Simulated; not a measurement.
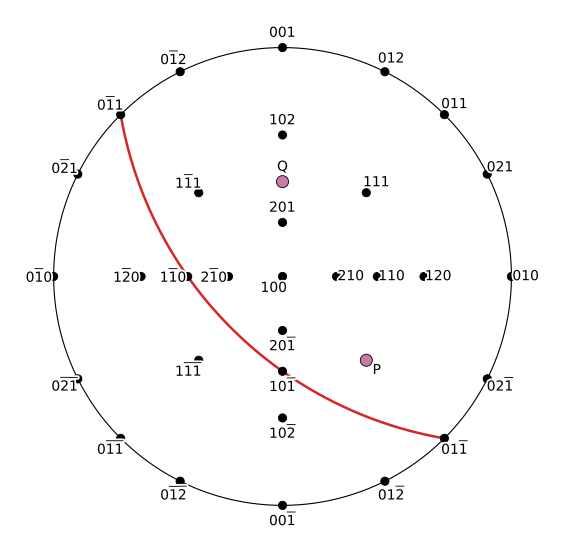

Stereographic projection of plane normals (upper hemisphere) centred on (1 0 0). Crystal: HfPbO₃, coordinates from a relaxation with DFT PBEsol, scalar-relativistic, plane waves, PAW. Symmetry computed with spglib at a tolerance of 0.002 Å; standard conventional cell.

a = 4.119 Å, b = 4.119 Å, c = 4.119 Å, α = 90.00°, β = 90.00°, γ = 90.00°.

### Index the poles marked P, Q.

P is (1 1 −1), 54.7° from the centre; Q is (1 0 1), 45.0° from the centre.

### Which zone does the coloured great circle trace?

The zone [1 1 1]: its poles satisfy h + k + l = 0.

### What is the angle between the normals of (0 2 −1) and (0 −2 −1), and what are their d_hkl = 1/|g|?

126.9°; d = 1.842 Å and 1.842 Å.

Time and hardware: the PBEsol cell relaxation behind this (5 atoms in its input) took 12 s of wall time on 2 threads of Arm Neoverse N1, with a peak memory of 0.46 GiB. The host was shared, so the time is rough. The program was a development build.
